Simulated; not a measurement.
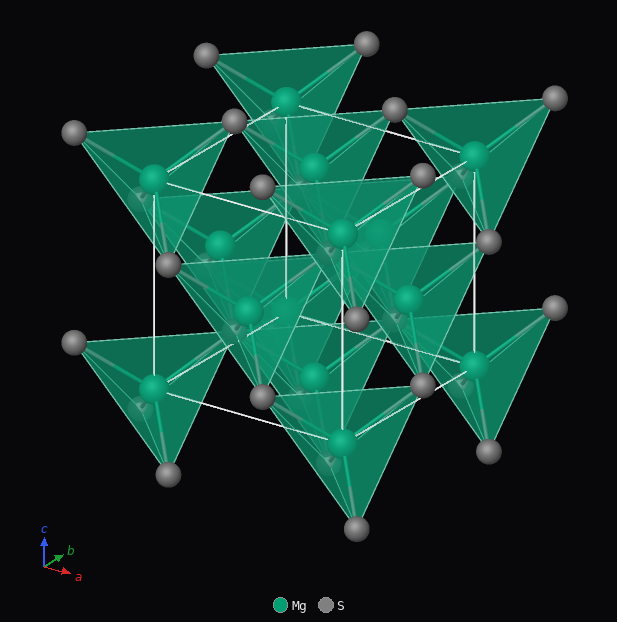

This polyhedral model is shown from a general direction. The parallelepiped is the conventional unit cell. Some neighbours outside the box are added.

The composition is MgS.

**Which textbook structure type do you recognise?**

Zinc blende (sphalerite type).

**Which atoms are bonded to S?**

Each S has four Mg in a tetrahedral arrangement.

**What does the coordination shell of Mg look like?**

Each Mg has four S in a tetrahedral arrangement.

Origin of the cell: a structure listed in the Materials Project. Earlier steps of the study may have refined or changed the cell and positions. An electronic-structure calculation with the program was run on it.

The PBEsol single point behind this (2 atoms in its input) needed 1.9 s (wall time) on one thread (processor not recorded). The program was a development build.
